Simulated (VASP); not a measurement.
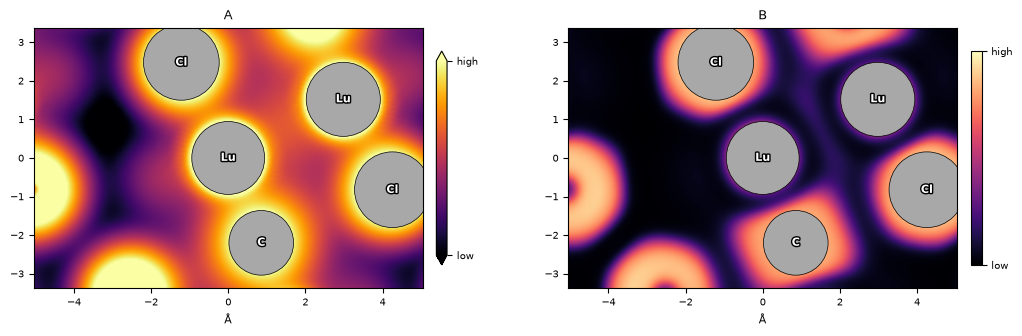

Lu$_{2}$CCl$_{2}$: 2 fields on the (11̄0) plane of the conventional cell, with unlabelled colour scales. Grey discs cover the atomic cores.

Space group P1; a structure from a database of computed crystals, not necessarily the ambient phase; changed on purpose from its base cell (atoms moved at random by about 0.05 A); not relaxed (largest force 0.5 eV/Å).

Method: VASP 6.6.1, Kohn-Sham DFT of a periodic cell, PBE, VASP PAW PBE potentials, recommended.

**Match the panels to the quantities (electron localisation function and valence pseudo-density).**

Panel A: valence pseudo-density. Panel B: electron localisation function. From the grid: Lu–C (2.36 Å): ρ is about 0.43 e/Å³ halfway; the ELF peaks at about 0.80 in the valence shell of C, 0.7 Å from its nucleus, and is about 0.20 at the midpoint; no shared electron pair shows on this line. Lu–Cl (2.67 Å): ρ at the midpoint is about 0.3 e/Å³; the ELF peaks at about 0.85 in the valence shell of Cl, 0.8 Å from its nucleus, and is about 0.20 at the midpoint; no shared electron pair shows on this line.

Timing: the PBE single point behind this (5 atoms in its input) took 3 h of wall time on one MPI rank of AMD EPYC 7R13 (Zen 3). Launch command: `mpirun -np 1 vasp_std > vasp.out`. The host was shared with other jobs, which can slow a run.
